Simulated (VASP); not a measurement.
## Energy of Si along an even scaling of the cell

System: Si (1 atom in the cell).
Method: Kohn-Sham DFT of a periodic cell, PBE, VASP PAW PBE potentials, recommended, no spin polarisation (VASP 6.6.1).

The 7 runs differ only in the geometry, by an even scaling of the cell at fixed fractional positions. The structure derives from a Materials Project entry.

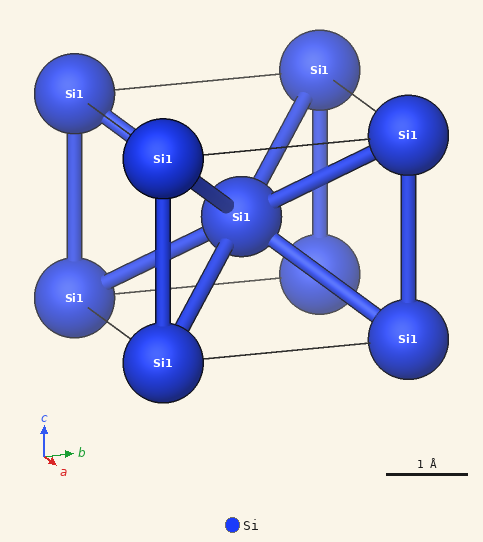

Figure 1. The structure of run 4 (ball-and-stick view of the cell 2 times as large as that of the calculation, set on its symmetry axes, seen slightly off an axis; atoms are numbered from 1 in the order of the input).

**INCAR of run 4**
```
  PREC = Accurate
  ENCUT = 520
  EDIFF = 1E-7
  ISMEAR = -1
  SIGMA = 0.05
  LREAL = F
  LASPH = T
  NELM = 60
  ALGO = Normal
  ISIF = 2
  LWAVE = F
  LCHARG = F
  GGA = PE
  NBANDS = 8
```

**KPOINTS of run 4**
```
regular mesh
0
Gamma
  13 13 13
```

**POSCAR of run 4**
```
Si
1.0
   -1.6269149300      1.6269149300      1.3203298500
    1.6269149300     -1.6269149300      1.3203298500
    1.6269149300      1.6269149300     -1.3203298500
Si
1
Direct
    0.0000000000      0.0000000000      0.0000000000
```

Command:
```bash
cat potpaw_PBE.64/Si/POTCAR > POTCAR
mpirun -np 1 vasp_std > vasp.out
```

Lattice vectors (Å) and fractional positions of run 4:
```
  -1.626915    1.626915    1.320330
   1.626915   -1.626915    1.320330
   1.626915    1.626915   -1.320330
Si  0.000000  0.000000  0.000000
```

Run 3 has the same physical settings and fractional positions; its lattice vectors (Å) are:
```
  -1.615996    1.615996    1.311468
   1.615996   -1.615996    1.311468
   1.615996    1.615996   -1.311468
```

**Results, with one run withheld**

| run | volume per atom (Å³) | free energy per atom, from the lowest run given (meV) | pressure (GPa) |
| --- | --- | --- | --- |
| 1 | 13.140 | 41.89 | 10.87 |
| 2 | 13.420 | 25.35 | 8.13 |
| 3 | 13.699 | ? | ? |
| 4 | 13.979 | 5.30 | 3.46 |
| 5 | 14.258 | 1.03 | 1.45 |
| 6 | 14.538 | 0.00 | −0.25 |
| 7 | 14.818 | 1.75 | −1.77 |

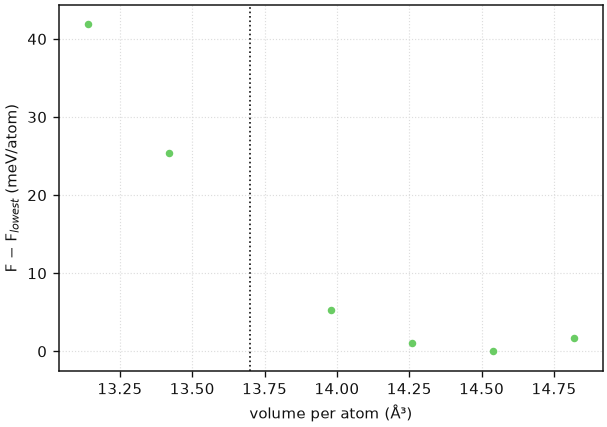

Figure 2. Free energy per atom of the runs given; the dotted line marks run 3.

What should run 3 give?

A cubic polynomial in V^(−2/3) (the Birch–Murnaghan form), fitted to the 6 runs given, misses them by at most 0.05 meV per atom. With x = V^(−2/3) − 0.17212 Å⁻², it reads F = 4.8197 + 2508.1 x + 3.2384e+05 x² + 7.6686e+05 x³ (meV per atom). At run 3 it gives 13.32 meV per atom, and the run itself gives 13.28. The slope of the fit gives a pressure −dF/dV of 5.68 GPa there, and the run prints 5.70 GPa. The fit has its minimum at 14.497 Å³ per atom, where V d²F/dV² gives 87.5 GPa. Cell shape and fractional positions are held, so this is the stiffness under even scaling; the relaxed bulk modulus wasn't computed.

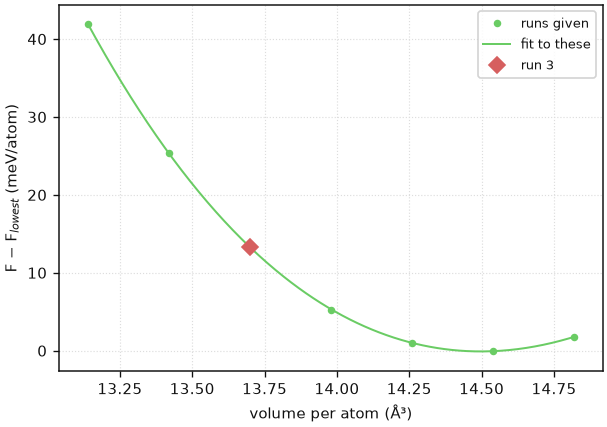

Figure 3. The fit and the withheld run.

**OSZICAR and lines of OUTCAR (run 3)**
```
N       E                     dE             d eps       ncg     rms          rms(c)
DAV:   1    -0.251271366818E+01   -0.25127E+01   -0.18904E+03  3440   0.385E+02
DAV:   2    -0.492368548895E+01   -0.24110E+01   -0.22634E+01  4696   0.301E+01
DAV:   3    -0.493675744622E+01   -0.13072E-01   -0.13041E-01  3472   0.232E+00
DAV:   4    -0.493676908600E+01   -0.11640E-04   -0.11639E-04  5288   0.768E-02
DAV:   5    -0.493676908677E+01   -0.76692E-09   -0.19529E-08  3464   0.484E-04    0.303E+00
DAV:   6    -0.492471296376E+01    0.12056E-01   -0.34618E-03  3648   0.263E-01    0.168E+00
DAV:   7    -0.491766149608E+01    0.70515E-02   -0.72007E-03  3640   0.380E-01    0.148E-01
DAV:   8    -0.491763830856E+01    0.23188E-04   -0.30967E-05  4840   0.442E-02    0.920E-03
DAV:   9    -0.491763865183E+01   -0.34327E-06   -0.45156E-07  3784   0.371E-03    0.126E-03
DAV:  10    -0.491763815481E+01    0.49702E-06   -0.11085E-08  3856   0.627E-04    0.380E-04
DAV:  11    -0.491763810740E+01    0.47411E-07   -0.45690E-10  1976   0.154E-04
   1 F= -.49176381E+01 E0= -.49152197E+01  d E =-.483674E-02
[... from OUTCAR:]
  free energy    TOTEN  =        -4.91763811 eV
  energy without entropy =       -4.91280137  energy(sigma->0) =       -4.91521974
 E-fermi :  10.8333     XC(G=0): -11.4062     alpha+bet :-17.5078
  free  energy   TOTEN  =        -4.9176381074 eV
  energy  without entropy=       -4.9128013678  energy(sigma->0) =       -4.91521974
```

Wall time of the runs: PBE single point, 31 s; PBE equation of state (6 runs), 30 to 34 s each. They ran on one MPI rank of AMD EPYC 7571. This isn't a like-for-like benchmark. The hosts were shared with other jobs, which can slow a run.
